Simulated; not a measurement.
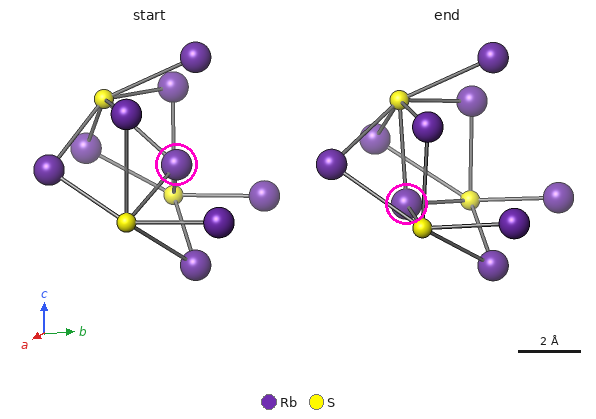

The two relaxed end points of a path for a defect cell of composition Rb15S8 with a Rb vacancy (23 atoms in the cell). A ball-and-stick model of the atoms within 4.4 Å of the middle of the path, seen slightly off an axis. The moving atom is ringed, with any periodic copies. Bonds to atoms that aren't drawn are left out.

Method: DFT, PAW plane waves, PBE.

Run with plane-wave cutoff 420 eV; k-point mesh 2 × 2 × 2; Gaussian smearing 0.1 eV; 3 movable images; climbing image; force threshold 0.05 eV/Å; iteration limit 40.

Start:
```
CELL_PARAMETERS angstrom
10.71900 0.00000 0.00000
-5.35950 9.28293 0.00000
0.00000 0.00000 6.87276
ATOMIC_POSITIONS crystal
Rb 0.50092 0.00279 0.99181
Rb 0.46608 0.93335 0.47075
Rb 0.16583 0.33271 0.77196
Rb 0.34032 0.17114 0.27202
S 0.16465 0.33042 0.25220
S 0.33094 0.16647 0.75661
Rb 0.50095 0.50014 0.99184
Rb 0.46607 0.53468 0.47079
Rb 0.16583 0.83511 0.77184
S 0.16465 0.83620 0.25217
S 0.33329 0.66764 0.76896
Rb 0.99983 0.00088 0.01441
Rb 0.00008 0.00107 0.50919
Rb 0.66662 0.33430 0.69693
Rb 0.82974 0.17112 0.27223
S 0.66663 0.33431 0.21285
S 0.83448 0.16647 0.75670
Rb 0.99812 0.50008 0.99192
Rb 0.06748 0.53471 0.47089
Rb 0.66823 0.83511 0.77158
Rb 0.82975 0.66060 0.27231
S 0.67041 0.83619 0.25208
S 0.83447 0.67000 0.75674
```

End:
```
CELL_PARAMETERS angstrom
10.71900 0.00000 0.00000
-5.35950 9.28293 0.00000
0.00000 0.00000 6.87276
ATOMIC_POSITIONS crystal
Rb 0.49989 0.00097 0.99002
Rb 0.34148 0.68417 0.26484
Rb 0.16652 0.33429 0.81251
Rb 0.34147 0.15927 0.26493
S 0.16654 0.33429 0.27874
S 0.32876 0.17214 0.76308
Rb 0.52165 0.51174 0.99787
Rb 0.47771 0.48983 0.50355
Rb 0.18368 0.84290 0.70769
S 0.15774 0.82986 0.22543
S 0.32870 0.65866 0.76304
Rb 0.98893 0.97917 0.99789
Rb 0.01094 0.02311 0.50356
Rb 0.65798 0.31712 0.70764
Rb 0.81659 0.15932 0.26496
S 0.67089 0.34303 0.22540
S 0.84216 0.17205 0.76307
Rb 0.98899 0.51188 0.99787
Rb 0.01096 0.48993 0.50354
Rb 0.65795 0.84280 0.70770
Rb 0.83317 0.66761 0.28067
S 0.67089 0.82988 0.22540
S 0.83315 0.66755 0.74730
```

### Predict the minimum-energy path and its barrier.

Forward barrier 0.07 eV, backward barrier 0.43 eV, with image 2 at the top; the reaction energy is −0.36 eV. It is a vacancy jump: a nearby atom moves into the empty site and leaves its own site empty. A Rb atom travels furthest, 2.71 Å from end to end, along [−1 −2 −2], on a straight line. At the highest image its nearest neighbour (S) is 3.03 Å away, against 3.21 Å at the start, and the surrounding atoms stand up to 0.28 Å off the mean of their end positions. The band is converged.

Energies of the converged images:

| image | path (Å) | E (eV) |
| --- | --- | --- |
| 0 | 0.00 | 0.000 |
| 1 | 0.61 | 0.029 |
| 2 | 1.23 | 0.070 |
| 3 | 2.18 | -0.138 |
| 4 | 3.13 | -0.359 |

The geometry at the top of the path:

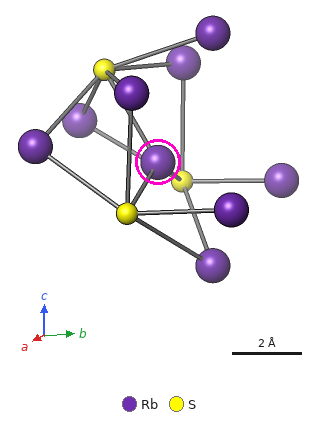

Limits of the set-up: the cell has an odd number of electrons but was run without spin polarisation; the k-point mesh may be coarse for a cell with partly filled bands; the periodic images lie only 6.9 Å apart, so the values are limited by the cell's size.

Timing: the run behind this (23 atoms in its input) took 7.1 min on 4 threads of Arm Neoverse V1, with a peak memory of 3.1 GiB. Command: `dft run input.yaml --threads 4 --pin off --max-ram 8192MiB --backend cpu --events-out ev --progress --plain --runs-dir out`. The host was shared, so the time is rough. The program was a development build.
